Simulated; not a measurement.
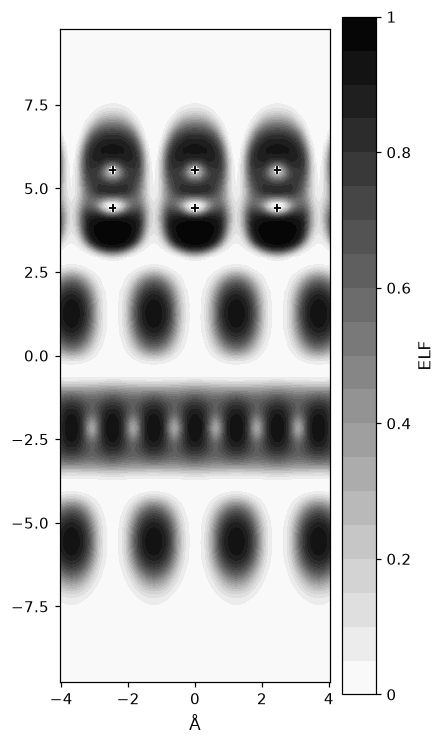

The electron localisation function on a plane through atoms (crosses mark nuclei in the plane).

Level of theory: DFT PBE+D3(BJ), scalar-relativistic, plane waves, PAW.

Candidates:
A. WSe₂, a = 3.28 Å, b = 3.28 Å, c = 7.01 Å, α = 90.00°, β = 90.00°, γ = 120.00°. Space group P-6m2; a cell that goes back to a database of computed crystals (as listed there, or changed since), not necessarily the ambient phase.
B. C₇O (slab), a = 2.47 Å, b = 2.46 Å, c = 26.93 Å, α = 90.00°, β = 90.00°, γ = 120.01°. 

Q: Which system is this?

A: Candidate B: C₇O on the (100) plane of the calculation cell, a cut from vacuum to vacuum, which holds C and O. C–O (1.13 Å): the ELF peaks at about 0.85 between the atoms.

Of two timed runs behind this, the shorter needed 36 s of wall time and the longer 5.2 min, on 1 to 2 threads of Intel Xeon Platinum 8259CL (Skylake/Cascade Lake) or Intel Xeon Platinum 8488C (Sapphire Rapids). Shared hosts; development build.
